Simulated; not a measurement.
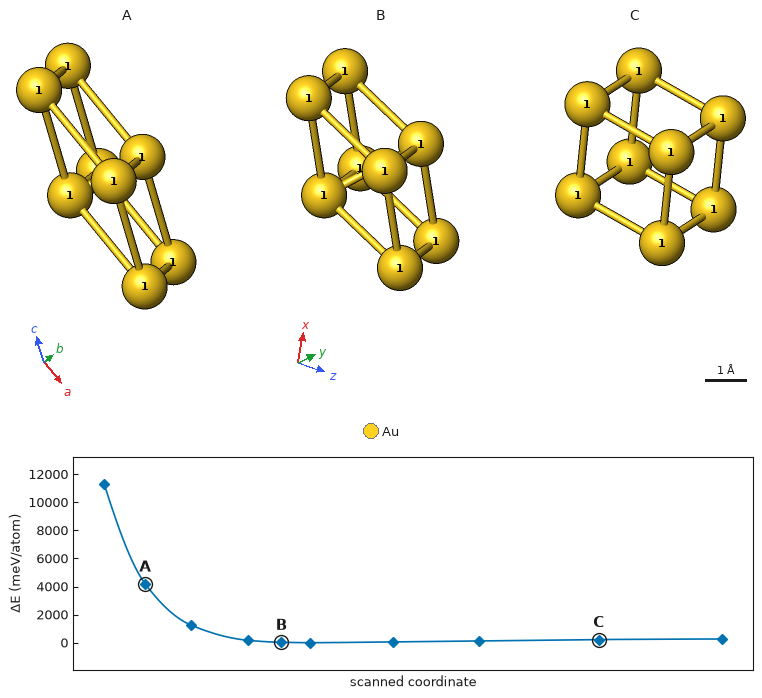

A scan of crystalline Au (Im-3m) along one coordinate. x, y and z are the Cartesian axes of the input. A ball-and-stick model of the cell of the calculation, seen slightly off an axis.

Method: DFT PBEsol, scalar-relativistic, plane waves, PAW. (plane-wave cutoff 420 eV; k-point mesh 22 × 22 × 22; occupations gaussian; smearing width 0.15 eV; no spin polarisation). Energies (free energies at the smearing named) are counted from the cell as listed in its source, which wasn't relaxed.

Which coordinate changes from frame to frame?

Answer. The ratio of the cell's length along [111] to its lengths across, counted as 1 for the reference, is changed at fixed volume (a trigonal path), with the atoms kept at their fractional coordinates. In the frames the relative ratio is 0.60 (A), 0.93 (B), 1.70 (C). The lowest computed point lies at the relative ratio 1.00 (0 meV/atom). At the ends of the scan the energy is 11319 meV/atom (0.50) and 261 meV/atom (2.00). The unrelaxed reference is under a pressure of −9.4 GPa. The distortion takes the space group from Im-3m to R-3m, except for Pm-3m at 2.00. At the relative ratio 2.00 the cell of the drawing goes a 2.870 → 2.631 Å, b 2.870 → 2.631 Å, c 2.870 → 2.631 Å, α 109.5° → 90.0°, β 109.5° → 90.0°, γ 109.5° → 90.0°.

Time and hardware: 10 of the runs behind this (PBEsol single point) took 8 to 38 s of wall time each (median 27 s), on one thread of Intel Xeon at 2.5 GHz (Skylake/Cascade Lake). Launch command: `dft run input.yaml --threads 1 --pin off --max-ram 2560MiB --backend cpu --events-out ev --progress --plain --runs-dir out`. The hosts were shared, and the program was a development build.
